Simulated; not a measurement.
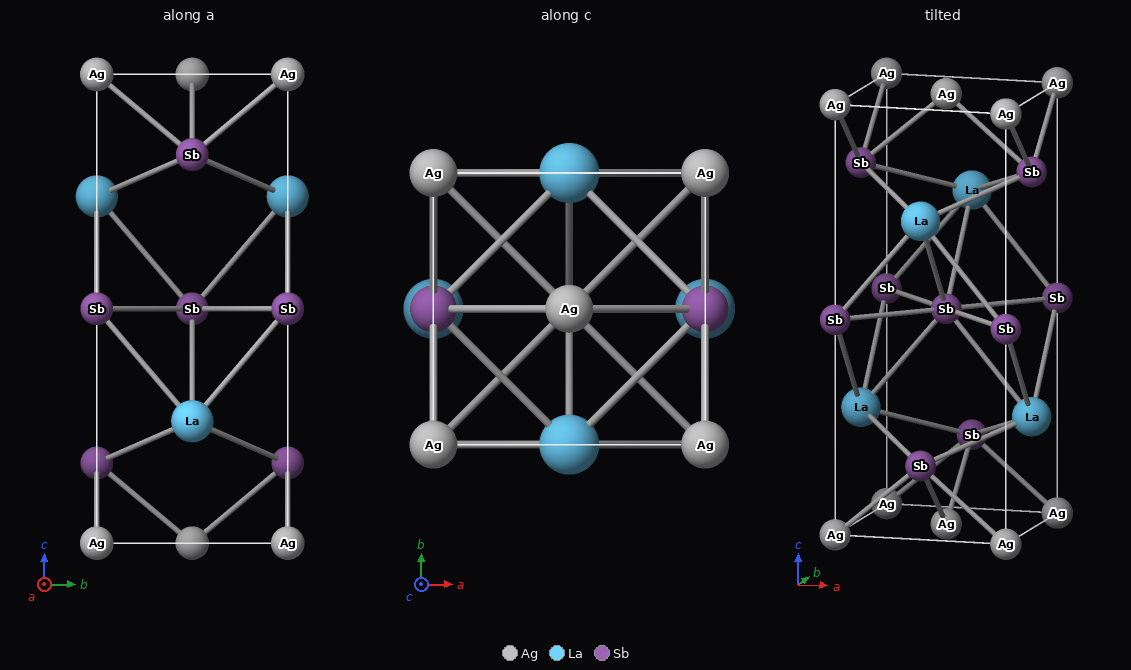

Ball-and-stick representation of a periodic structure, projected along the a axis, along the c axis and slightly off an axis. Thin lines show the conventional unit cell, with boundary atoms drawn in all their periodic places.

Read off the composition.

Answer. LaAgSb2. The cell holds 2 La, 2 Ag, 4 Sb, counting shared atoms by their share.

To which lattice type does it belong?

Answer. Primitive tetragonal.

Identify the space group.

Answer. P4/nmm (No. 129), with Ag on 2a, La on 2c, Sb on 2c and Sb on 2b.

Describe the bonded network.

Answer. The bonds build a three-dimensional framework.

It goes back to a structure as deposited in the Crystallography Open Database, scaled to 99.6 % of the listed volume. The geometry was optimised with DFT, PAW plane waves, PBE.

The run behind this (8 atoms in its input) took 7.4 min (wall time) on 2 threads of Arm Neoverse N1, with a peak memory of 0.76 GiB. The host was shared, so the time is rough. The program was a development build.
